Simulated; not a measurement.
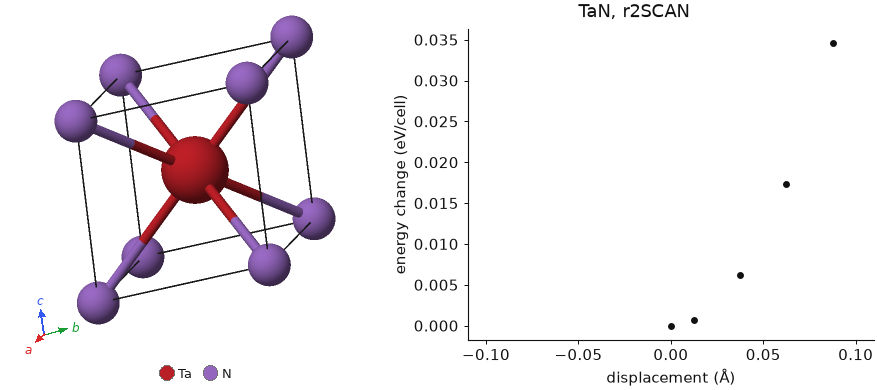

The plot gives the computed energy change against displacement for TaN, space group Fm-3m (No. 225). The cell is drawn beside the plot.

Structure:
```yaml
crystal:
  lattice:
    - [0.00000, 2.17900, 2.17900]
    - [2.17900, 0.00000, 2.17900]
    - [2.17900, 2.17900, 0.00000]
  atoms:
    - { symbol: Ta, position: [0.50000, 0.50000, 0.50000] }
    - { symbol: N, position: [0.00000, 0.00000, 0.00000] }
```

Calculation: all atoms of one element of a crystal moved along a line, all else fixed, by plane-wave density functional theory with PAW datasets, free energies less that of the undisturbed cell; scalar-relativistic. Level: r2SCAN, no spin polarisation.

wave cutoff 500 eV; k mesh 18×18×18; occupations Gaussian; smearing width 0.15 eV; k shift (0, 0, 0) (mesh steps); start as given; moved element Ta; direction (0, 0, 1) (Cartesian unit vector).

The points at displacement −0.075, −0.025, 0.05 and 0.1 follow from computed ones by symmetry.

The points at displacement −0.1000 Å, −0.0750 Å, −0.0500 Å, −0.0250 Å, 0.0250 Å, 0.0500 Å, 0.0750 Å and 0.1000 Å are left out of the plot. What values does the calculation give there?

| displacement (Å) | energy change (eV/cell) |
| --- | --- |
| −0.1000 | 0.0456 |
| −0.0750 | 0.0252 |
| −0.0500 | 0.0111 |
| −0.0250 | 0.0027 |
| 0.0250 | 0.0027 |
| 0.0500 | 0.0111 |
| 0.0750 | 0.0252 |
| 0.1000 | 0.0456 |

Limits of the calculation: reference crystal is not relaxed.

Timing: 9 of the runs behind this (r2SCAN single point; inputs of 2 atoms) took 13 to 39 s of wall time each (median 30 s), on one thread of Intel Xeon at 2.7 GHz. Launch command: `dft run input.yaml --threads 1 --pin off --max-ram 2560MiB --backend cpu --events-out ev --progress --plain --runs-dir out`. The hosts were shared, so the times are rough. The program was a development build.
